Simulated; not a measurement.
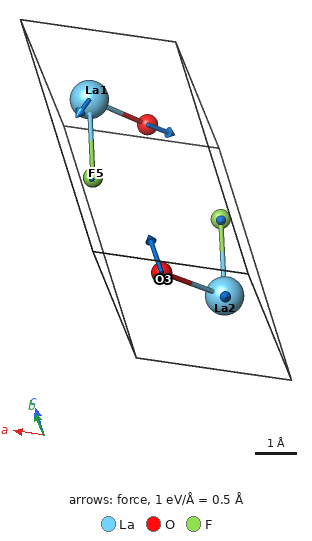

Starting geometry of a crystal of LaOF (built on the database structure type) with the computed forces as blue arrows. Style: ball-and-stick. Shown: the cell of the calculation, reduced to other axes, from a free direction. Lengths and directions refer to the drawn axes.

Case: shaken.

Theory: DFT, PBEsol, plane waves, PAW. (plane-wave cutoff 420 eV; k-point mesh 6 × 6 × 6; occupations fermi dirac; smearing width 0.05 eV; no spin polarisation; cell and atoms relaxed; force threshold 0.01 eV/Å; at most 120 steps)

> What follows when this structure is relaxed?

It isn't relaxed: the largest force vector, on an O atom, is 2.66 eV/Å. The atoms end up moving mostly along the starting forces (cosine between the two patterns 0.86). An O atom moves most relative to the cell: 0.20 Å roughly along [−3 −2 0]. Largest moves by element: O 0.20 Å, La 0.16 Å, F 0.07 Å. The volume changes by +0.5 %, with a 4.001 → 4.013 Å (+0.3 %), b 4.018 → 4.013 Å (−0.1 %), c 6.993 → 7.078 Å (+1.2 %), α 74.3° → 73.5°, β 74.5° → 73.5°, γ 60.4° → 60.0°. Some distances before and after: La–O 2.172 → 2.381 Å, La–O 2.553 → 2.402 Å, La–O 2.256 → 2.402 Å, La–O 2.531 → 2.402 Å. Among the angles between lasting bonds that change: La–O–La 103.9° → 113.3°, La–O–La 114.2° → 105.3°, La–O–La 113.2° → 105.3°. The space group (tolerance 0.01 Å) goes from P1 (No. 1) to R-3m (No. 166). The energy falls by 92.4 meV per atom in 5 accepted moves (7 points after the start). The largest force component goes from 2.6 to 0.0012 eV/Å. Pressure: 3.22 GPa at the start and 0.01 GPa at the end. At 2 points the geometry stayed and the basis and grid were re-selected for the new cell (energy shift of 0.4 meV per atom at most each time).

Time and hardware: the PBEsol relaxation behind this (6 atoms in its input) took 59 s on 2 threads of Intel Xeon 6975P-C (Granite Rapids), with a peak memory of 0.59 GiB. Command: `dft run input.yaml --threads 2 --pin off --max-ram 2211MiB --backend cpu --events-out ev --progress --plain --runs-dir out`. The host was shared, and the program was a development build.
